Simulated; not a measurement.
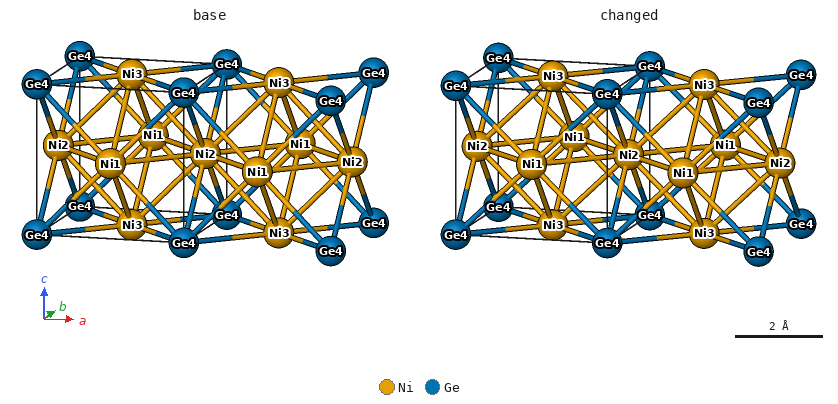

Left: crystalline Ni$_{3}$Ge (set up in Pm-3m). Right: the same structure after one change, at the same scale. The picture is a ball-and-stick view of the cell of the calculation, repeated 2 × 1 × 1 with one cell outlined, seen slightly off an axis.

Level of theory: DFT r2SCAN, scalar-relativistic, plane waves, PAW. (plane-wave cutoff 500 eV; k-point mesh 14 × 14 × 14; occupations gaussian; smearing width 0.1 eV; no spin polarisation)

**Which change leads from the left to the right?**

Uniaxial strain along a, +3.0 %, is applied. The b and c axes and the atoms are relaxed.

**What does the change do?**

Energy change: +5.9 meV per atom. The pressure goes from 0.0 to −2.0 GPa. The principal stresses (compression positive) are −6.0 GPa along a and none across it. It is metallic before and after. The drawn cell changes as follows: a 3.533 → 3.639 Å (+3.0 %), b = c 3.533 → 3.499 Å (−1.0 %); the volume changes by +1.0 %. The atoms keep their places relative to the cell (all moves are under 0.005 Å). Some distances before and after: Ge–Ni 2.498 → 2.474 to 2.524 Å, Ni–Ni 2.498 → 2.474 to 2.524 Å. The space group (tolerance 0.01 Å) goes from Pm-3m (No. 221) to P4/mmm (No. 123).

Wall-clock times with 4 atoms in the input, where recorded: r2SCAN single point, 13 s on one thread of Intel Xeon 6975P-C (Granite Rapids); r2SCAN cell relaxation, 5.2 min on one thread of Arm Neoverse V2. This isn't a like-for-like benchmark. The hosts were shared, and the program was a development build.
